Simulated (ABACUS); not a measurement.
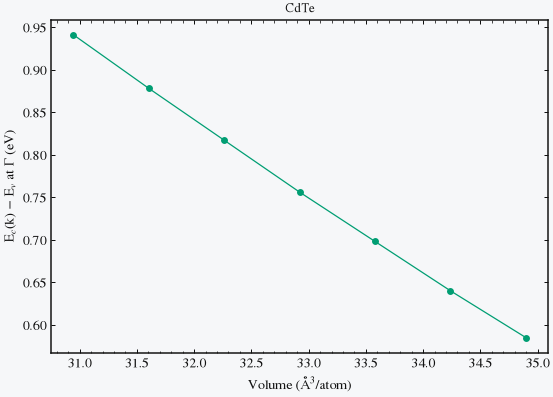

Lowest conduction level at Γ, counted from the valence-band top at Γ.

System: zincblende CdTe, space group F-43m (No. 216), 2 atoms in the primitive cell. The cell is scaled uniformly. ABACUS 3.10.1; PBEsol, PseudoDojo NC SR 0.4.1 PBEsol standard, no spin polarisation, no spin-orbit coupling, 7×7×7 k mesh, 1401 eV cutoff, Fermi-Dirac smearing of 0.05 eV.

How does this level move from 30.95 Å³/atom to 34.90 Å³/atom?

Γ falls by 0.36 eV.

What is the deformation potential dE/d ln V?

A straight line against ln V has a slope of −3.0 eV at Γ.

The values:
| volume | Γ (eV) | pressure (GPa) |
| --- | --- | --- |
| 30.95 Å³/atom | 0.94 | 5.3 |
| 31.60 Å³/atom | 0.88 | 4.0 |
| 32.26 Å³/atom | 0.82 | 2.8 |
| 32.92 Å³/atom | 0.76 | 1.7 |
| 33.58 Å³/atom | 0.70 | 0.8 |
| 34.24 Å³/atom | 0.64 | 0.0 |
| 34.90 Å³/atom | 0.58 | −0.8 |

Spin-orbit coupling is left out, which matters for Te. LDA, GGA and most meta-GGA functionals understate gaps.

Time and hardware: 7 timed runs behind this (PBEsol equation of state; inputs of 2 atoms) took 28 to 35 s of wall time each (median 32 s), on 4 MPI ranks of Intel Xeon Platinum 8259CL (Skylake/Cascade Lake). Launch command: `OMP_NUM_THREADS=1 mpirun -np 4 abacus > log`. The hosts were shared with other jobs.
